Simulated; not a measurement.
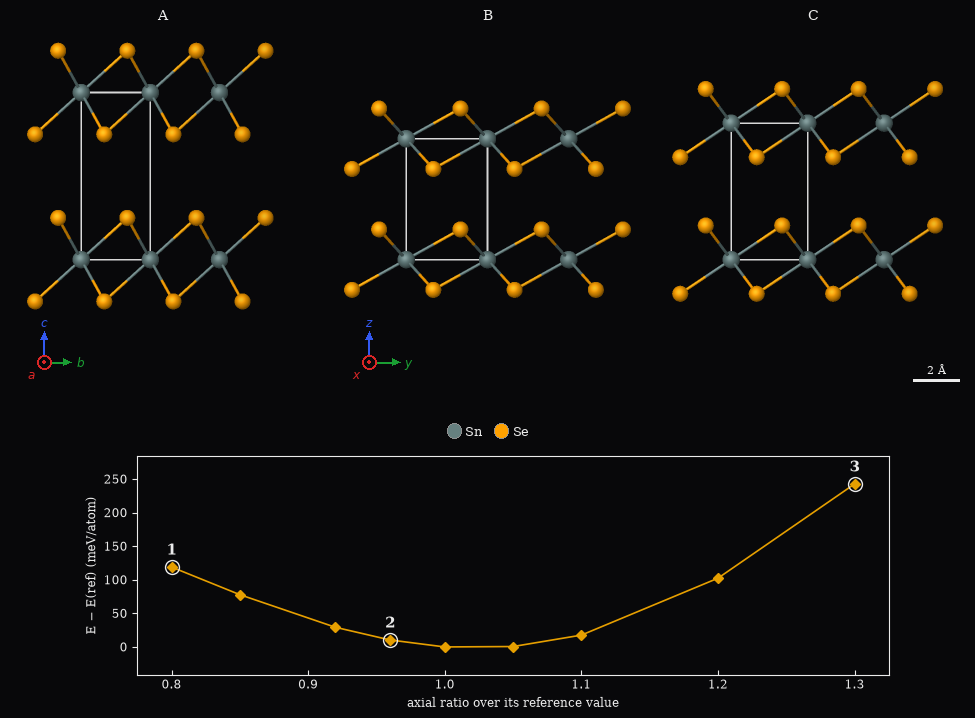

Crystalline SnSe2 (P-3m1): the ratio of the cell's length along z to its lengths across, counted as 1 for the reference, is changed at fixed volume (a c/a path), with the atoms kept at their fractional coordinates. x, y and z are the Cartesian axes of the input. The frames are shuffled; the numbered points of the plot belong to them. Style: ball-and-stick. Shown: the cell of the calculation, repeated 2 × 2 × 1 with one cell outlined, along the a axis.

These are results of DFT PBE, scalar-relativistic, plane waves, PAW, not measurements. (plane-wave cutoff 420 eV; k-point mesh 12 × 12 × 6; occupations gaussian; smearing width 0.05 eV; no spin polarisation). Energies (free energies at the smearing named) are counted from the cell as listed in its source, which wasn't relaxed.

> Which frame belongs to which numbered point?

Point 1 is frame B (the relative ratio 0.80, 119.0 meV/atom); 2 is frame C (the relative ratio 0.96, 10.4 meV/atom); 3 is frame A (the relative ratio 1.30, 242.7 meV/atom). The lowest computed point lies at the relative ratio 1.00 (0.0 meV/atom). The end points stand at 119.0 meV/atom (0.80) and 242.7 meV/atom (1.30). The unrelaxed reference is under a pressure of 5.3 GPa. The distortion keeps the space group P-3m1. At the relative ratio 1.30 the cell of the drawing goes a 3.811 → 3.492 Å, b 3.811 → 3.492 Å, c 6.137 → 7.310 Å. The band gap on the mesh, 0.71 eV in the reference, closes at 1.20, 1.30.

Limits of the set-up: without a dispersion correction the spacing of layers or molecules that only dispersion holds together is unreliable.

Cost: 9 of the runs behind this (PBE single point; inputs of 3 atoms) took 4.6 to 6.5 s of wall time each (median 5 s), on one thread of Intel Xeon 6975P-C (Granite Rapids). Launch command: `dft run input.yaml --threads 1 --pin off --max-ram 2560MiB --backend cpu --events-out ev --progress --plain --runs-dir out`. The hosts were shared, so the times are rough. The program was a development build.
